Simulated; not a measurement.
# Calculations on CuAu

**1. A change**

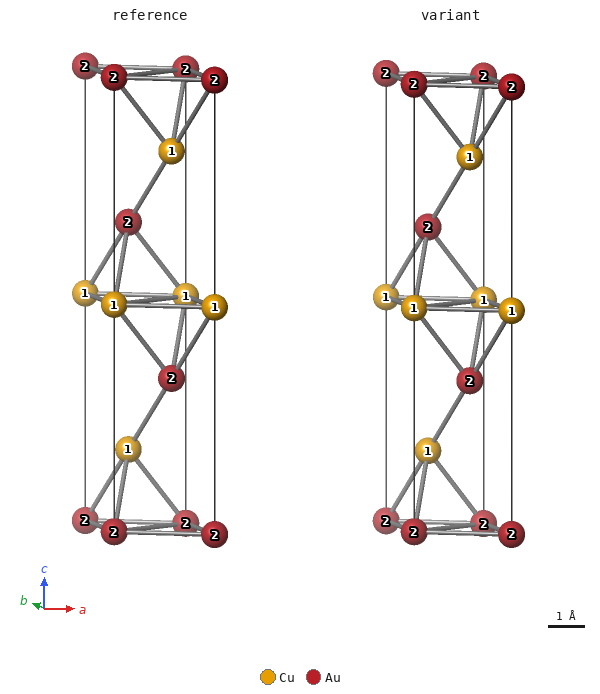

Left: a symmetric starting cell of CuAu. Right: the same structure after one change, at the same scale. A ball-and-stick model of the conventional cell (3 times the calculation's cell), seen slightly off an axis. Lengths and directions refer to the drawn axes.

Computed with DFT PBE, scalar-relativistic, plane waves, PAW. Set-up: plane-wave cutoff 420 eV; k-point mesh 18 × 18 × 18; occupations gaussian; smearing width 0.1 eV; no spin polarisation.

Question: What distinguishes the right structure from the left one?

Answer: The cell is strained by −1.5 % along c and −3.0 % across it (volume −7.4 %), the atoms keeping their fractional coordinates. No relaxation follows. The starting cell wasn't computed here and needn't be at equilibrium, so the pressure needn't be due to the change alone.

Question: And its effect?

Answer: The pressure is 12.4 GPa (not all of it need come from the change, since the unchanged cell can be under pressure at this level too). The principal stresses (compression positive) are 12.9 GPa along c and 12.1 GPa across it. All forces vanish by symmetry. Near-neighbour distances before and after: Au–Au 2.886 → 2.799 Å, Cu–Cu 2.886 → 2.799 Å, Au–Cu 2.703 → 2.646 Å. The space group stays R-3m (No. 166).

**2. A change**

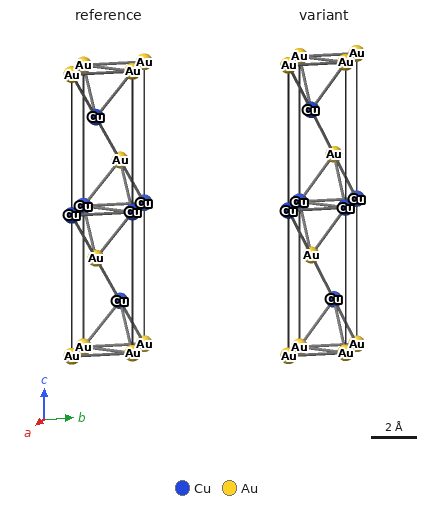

Left: a symmetric starting cell of CuAu. Right: the same structure after one change, at the same scale. A ball-and-stick model of the conventional cell (3 times the calculation's cell), seen slightly off an axis. Lengths and directions refer to the drawn axes.

Level of theory: DFT PBE, scalar-relativistic, plane waves, PAW. Set-up: plane-wave cutoff 420 eV; k-point mesh 18 × 18 × 18; occupations gaussian; smearing width 0.1 eV; no spin polarisation.

Question: What distinguishes the right structure from the left one?

Answer: The cell is strained by +3.0 % along c and −6.0 % across it (volume −8.9 %), the atoms keeping their fractional coordinates. No relaxation follows. The starting cell wasn't computed here and needn't be at equilibrium, so the pressure needn't be due to the change alone.

Question: How do the computed properties respond?

Answer: Some distances before and after: Au–Au 2.886 → 2.714 Å, Cu–Cu 2.886 → 2.714 Å, Au–Cu 2.703 → 2.695 Å. The space group stays R-3m (No. 166). The pressure is 16.5 GPa (not all of it need come from the change, since the unchanged cell can be under pressure at this level too). The principal stresses (compression positive) are 9.0 GPa along c and 20.3 GPa across it. All forces vanish by symmetry.

**3. Distortion**

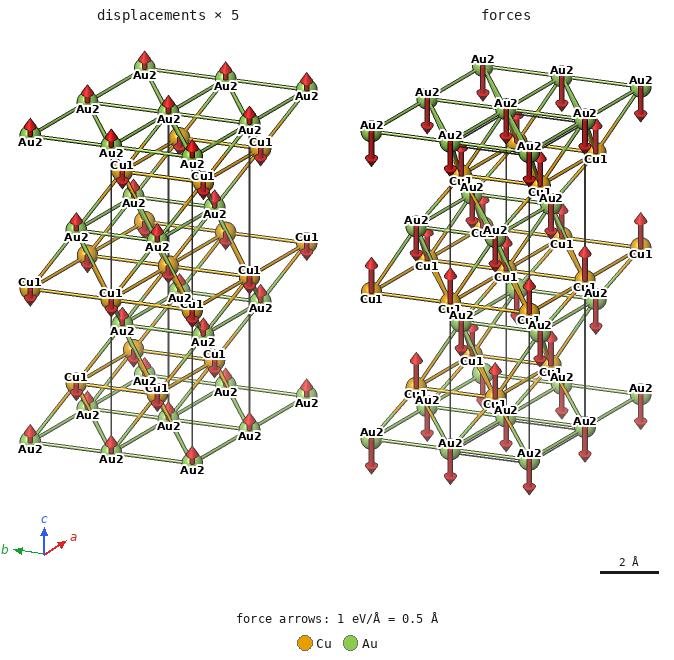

Left: a symmetric starting cell of CuAu, with red arrows for the displacements applied to it (without the part that the change of the cell carries along). Right: the displaced structure with the computed forces. Besides, the cell is strained by +0.4 % along c and −2.6 % across it (volume −4.8 %). A ball-and-stick model of the conventional cell (3 times the calculation's cell), repeated 2 × 2 × 1 with one cell outlined, seen from a free direction. Lengths and directions refer to the drawn axes.

All numbers below come from an electronic-structure code, DFT PBE, scalar-relativistic, plane waves, PAW. Set-up: plane-wave cutoff 420 eV; k-point mesh 15 × 15 × 15; occupations gaussian; smearing width 0.1 eV; no spin polarisation.

Question: Describe the distortion and the response.

Answer: Atoms are displaced by 0.15 Å relative to the cell: Au2 0.15 Å along +c, Cu1 0.15 Å along −c. No relaxation follows. The starting cell wasn't computed here and needn't be at equilibrium, so the pressure needn't be due to the change alone. The pressure is 16.8 GPa (not all of it need come from the change, since the unchanged cell can be under pressure at this level too). The principal stresses (compression positive) are 19.1 GPa along c and 15.6 GPa across it. The largest forces, 3 eV/Å, act on Cu1 and Au2; on Au2 it points along −c. The forces point straight back along the displacements (cosine −1.00). Among the bonded contacts that change: Au–Cu 2.703 → 2.450 to 2.928 Å, Au–Au 2.886 → 2.811 Å, Cu–Cu 2.886 → 2.811 Å. The space group (tolerance 0.01 Å) goes from R-3m (No. 166) to R3m (No. 160).

Run times: 3 timed runs behind this (PBE single point; inputs of 2 atoms) needed 12 to 13 s of wall time each, on one thread (processor not recorded). The program was a development build.
